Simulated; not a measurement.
System: W₂N₃, space group P6_3/mmc (No. 194).

Structure:
```yaml
crystal:
  lattice:
    - [2.89470, 0.00000, 0.00000]
    - [-1.44735, 2.50688, 0.00000]
    - [0.00000, 0.00000, 15.30457]
  atoms:
    - { symbol: W, position: [0.66667, 0.33333, 0.15464] }
    - { symbol: W, position: [0.33333, 0.66667, 0.84536] }
    - { symbol: W, position: [0.33333, 0.66667, 0.65464] }
    - { symbol: W, position: [0.66667, 0.33333, 0.34536] }
    - { symbol: N, position: [0.66667, 0.33333, 0.91822] }
    - { symbol: N, position: [0.33333, 0.66667, 0.08178] }
    - { symbol: N, position: [0.33333, 0.66667, 0.41822] }
    - { symbol: N, position: [0.66667, 0.33333, 0.58178] }
    - { symbol: N, position: [0.66667, 0.33333, 0.75000] }
    - { symbol: N, position: [0.33333, 0.66667, 0.25000] }
```

How it was computed, with an electronic-structure code: homogeneous strain of a crystal along one Voigt pattern with engineering shear, fractional coordinates fixed, by plane-wave density functional theory with PAW datasets, free energies less that of the undisturbed cell; scalar-relativistic. Level: PBE with D3(BJ), no spin polarisation.

| setting | value |
| --- | --- |
| wave cutoff | 420 eV |
| k mesh | 18×18×4 |
| occupations | Gaussian |
| smearing width | 0.15 eV |
| k shift | (0, 0, 0) (mesh steps) |
| start | relaxed |
| strain pattern | (1, 0, 0, 0, 0, 0) (xx yy zz yz xz xy with engineering shear) |

Describe the result: the energy change against strain. The strain takes the values −0.1500, −0.0750, 0.0000, 0.0375, 0.1125.

The energy rises on both sides of the starting structure, which is therefore the lowest of these points. The energy change is 749 meV/atom at strain −0.1500 and 207 meV/atom at 0.1125; the lowest computed point is at strain 0.0000 (0 meV/atom), and no other minimum shows.

| strain | energy change (meV/atom) |
| --- | --- |
| −0.1500 | 749 |
| −0.0750 | 153 |
| 0.0000 | 0 |
| 0.0375 | 28 |
| 0.1125 | 207 |

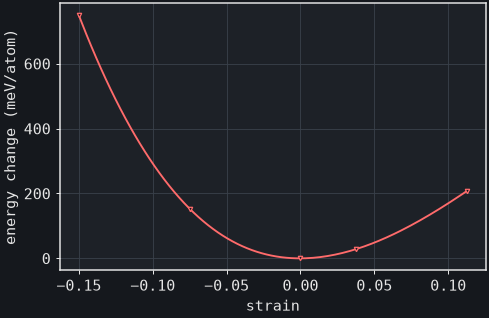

Cost: 5 of the runs behind this (PBE+D3(BJ) single point; inputs of 10 atoms) needed 40 to 67 s of wall time each (median 49 s), on 2 threads of Arm Neoverse V1 or Intel Xeon at 2.5 GHz (Skylake/Cascade Lake). Launch command: `dft run input.yaml --threads 2 --pin off --max-ram 5120MiB --backend cpu --events-out ev --progress --plain --runs-dir out`. The hosts were shared, so the times are rough. The program was a development build.
